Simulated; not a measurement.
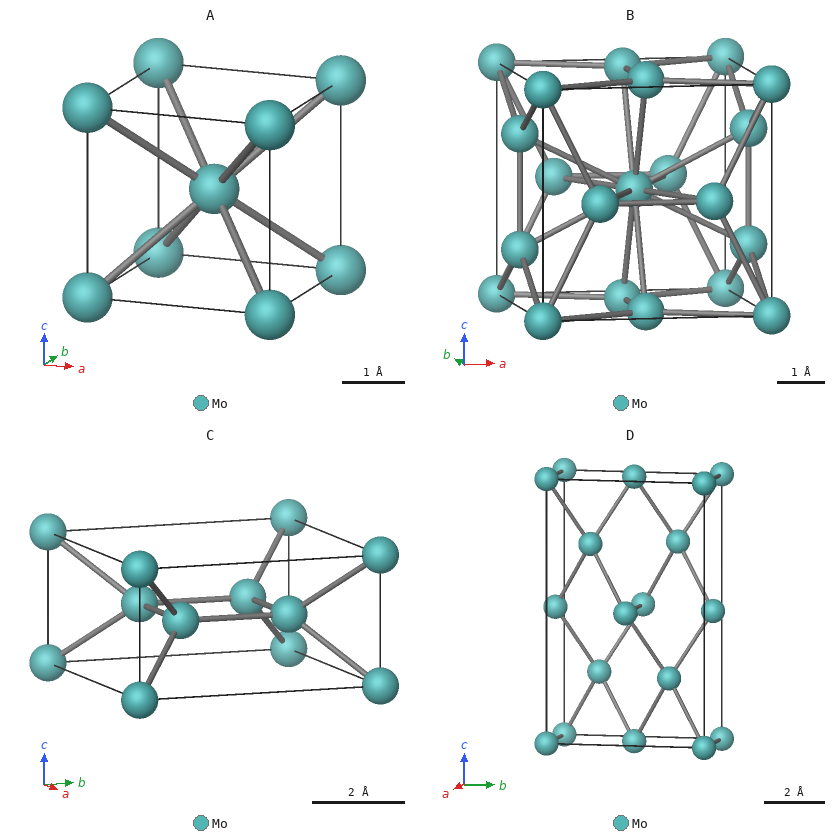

Four structures of Mo, each relaxed to rest (conventional cells in solid outline, small ones repeated, each panel with its own scale). Method: DFT PBE, scalar-relativistic, plane waves, PAW, without spin polarisation.

> What are the structures shown?

A: body-centred cubic (W type), Im-3m; B: β-tungsten (A15) type, Pm-3n; C: 5 atoms a cell on a primitive tetragonal lattice, P4/mmm; D: 8 atoms a cell on a face-centred orthorhombic lattice, Fddd.

> Which of these is lowest in energy, and how far above it do the others lie?

A, then B (+109 meV/atom), D (+245 meV/atom) and C (+1189 meV/atom), energies at zero smearing.

> Collect the results in a table.

| panel | structure | E − E(lowest) (meV/atom) | volume (Å³/atom) | gap (eV) |
| --- | --- | --- | --- | --- |
| A | Im-3m | 0 | 15.8 | metal |
| B | Pm-3n | 109 | 16.0 | metal |
| D | Fddd | 245 | 16.1 | metal |
| C | P4/mmm | 1189 | 18.4 | metal |

Some of these may be structure types tried for this composition rather than known phases, and the most stable form need not be among them. Gaps are taken on the k-mesh, the band path or extra points of each run.

Wall-clock times: PBE single point (64 atoms), 23 s on 8 threads of Intel Xeon Platinum 8259CL (Skylake/Cascade Lake); PBE cell relaxation (3 runs, 2 to 8 atoms), 98 s to 2.3 min each on 1 to 4 threads (processor not recorded). This isn't a like-for-like benchmark. Some hosts were shared with other jobs. The program was a development build.
